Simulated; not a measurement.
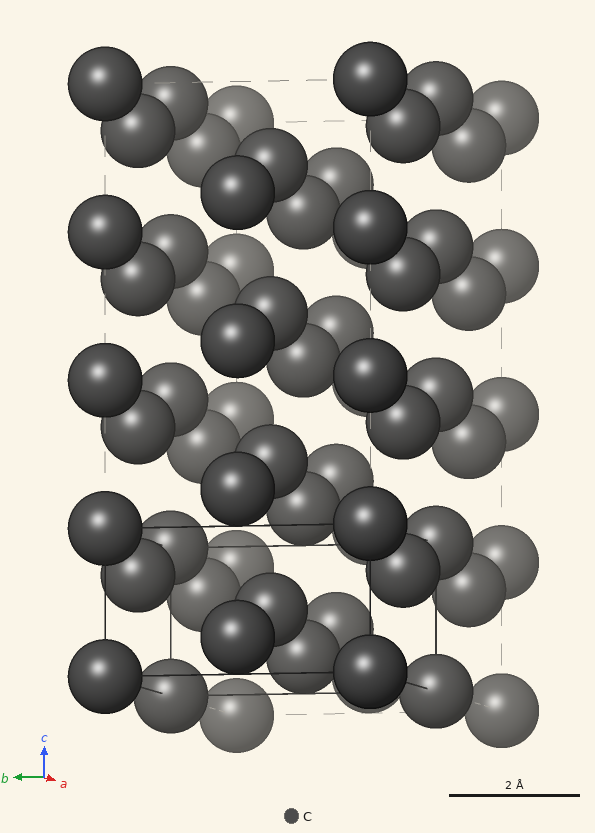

Crystal structure, spheres-only style, seen from a general direction. One conventional unit cell is drawn solid; the view covers 2×1×4 cells.

Give a description of the structure.

- The element is carbon.
- It is body-centred tetragonal, space group I4_1/amd (No. 141).
- The structure is of the kind named β-tin type.
- The cell holds four atoms.

It derives from a structure listed in the Materials Project, with elements exchanged, so it need not be a known form of the compound. The cell was then strained or its atoms displaced on purpose. The program was used for an electronic-structure calculation on it.

At this level of theory the cell isn't at rest (stretched, at -48 GPa), so its distances can differ from those at equilibrium, the more so the softer the solid.

Run time: the PBE single point behind this (2 atoms in its input) needed 11 s of wall time on one thread (processor not recorded). The program was a development build.
